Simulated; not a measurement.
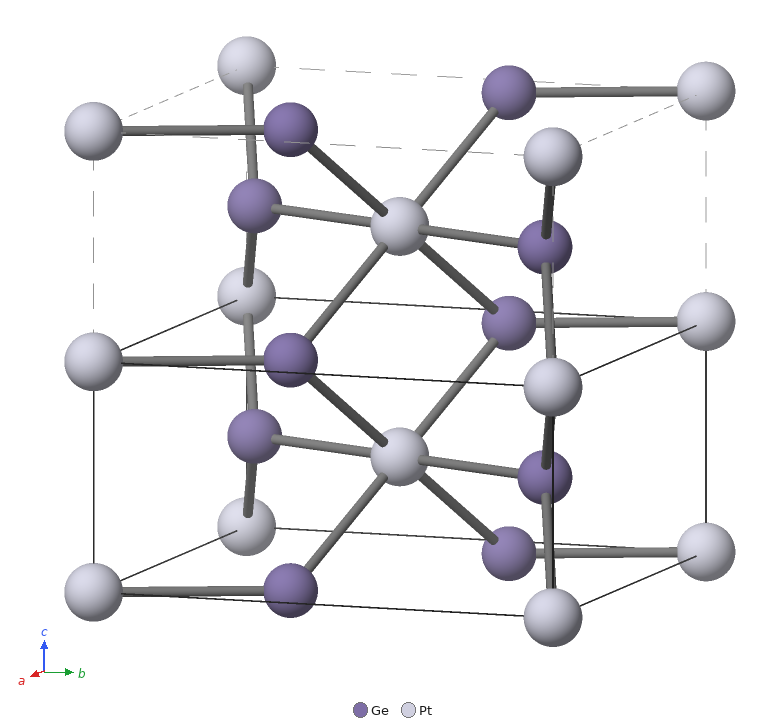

The figure gives a ball-and-stick picture of the atoms, viewed slightly off an axis. The structure is repeated 1×1×2 times; solid lines mark one simulation cell.

Input used:
```yaml
crystal:
  lattice:
    - [5.8248247346, 0.0, 0.0]
    - [0.0, 6.2729746453, 0.0]
    - [0.0, 0.0, 2.9980982001]
  atoms:
    - { symbol: Ge, position: [0.8307149193, 0.3723376774, 0.0] }
    - { symbol: Ge, position: [0.1692850807, 0.6276623226, 0.0] }
    - { symbol: Ge, position: [0.6692850807, 0.8723376774, 0.5] }
    - { symbol: Ge, position: [0.3307149193, 0.1276623226, 0.5] }
    - { symbol: Pt, position: [0.0, 0.0, 0.0] }
    - { symbol: Pt, position: [0.5, 0.5, 0.5] }
basis:
  ecutwfc: 420
kpoints:
  mp_grid: { grid: [6, 6, 12] }
hamiltonian:
  xc: pbe
scf:
  occupations: { method: gaussian, width: 0.1 }
output:
  forces: true
  stress: true
  eigenvalues: true
```
Run as:
```sh
dft run input.yaml --threads 4 --pin off --max-ram 10240MiB --backend cpu --events-out ev --progress --plain --runs-dir out
```

Calculation details: DFT PBE, scalar-relativistic, plane waves, PAW; a basis cut at 420 eV, a 6×6×12 mesh of k-points, Gaussian smearing of 0.1 eV, no spin polarisation.

Question: Does it come out as a metal, or with a gap?

Answer: A metal: bands cross the Fermi level.

Question: Which way would the volume go on relaxing?

Answer: The computed pressure is 0.0 GPa, close to zero.

Its origin is a structure as deposited in the Crystallography Open Database. Earlier steps of the study may have refined or changed the cell and positions. It went into a calculation with the program.

Timing: a run of the PBE single point behind this (6 atoms in its input) took 7.9 s of wall time on 4 threads of Arm Neoverse V1, with a peak memory of 0.77 GiB. The host was shared with other jobs. The program was a development build.
